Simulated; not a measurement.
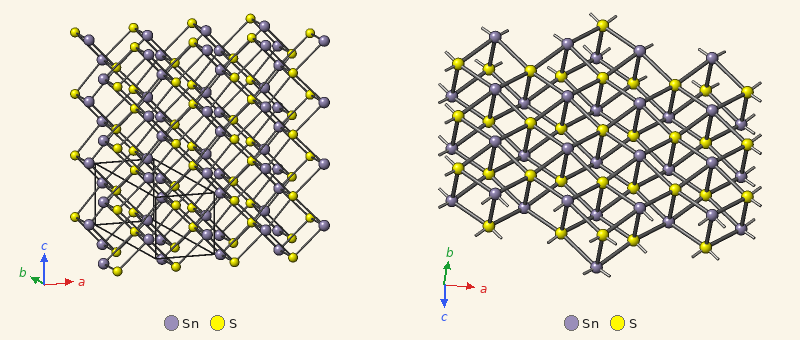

Left: the structure. Right: its underlying net. Nodes are coloured by element. One layer is drawn. Edges to nodes outside the piece are drawn as stubs.

SnS (space group Cmcm, No. 63): a calculation's input that goes back to an entry of the Crystallography Open Database (an earlier step may have relaxed or displaced it).

Bonds are taken as S–Sn below 3.3 Å. The graph is simplified in the usual way: terminal and isolated atoms are pruned, two-connected atoms become edges.

The result is a uninodal 5-connected, two-periodic (layers) net: Sn and S are 5-connected nodes. The layers lie parallel to (010).

```
    node  links  point symbol  coordination sequence
Sn and S      5       4^8.6^2          5 12 20 28 36
```

Run time: the calculation behind this (4 atoms in its input) took 36 s of wall time on one thread (processor not recorded). The program was a development build.
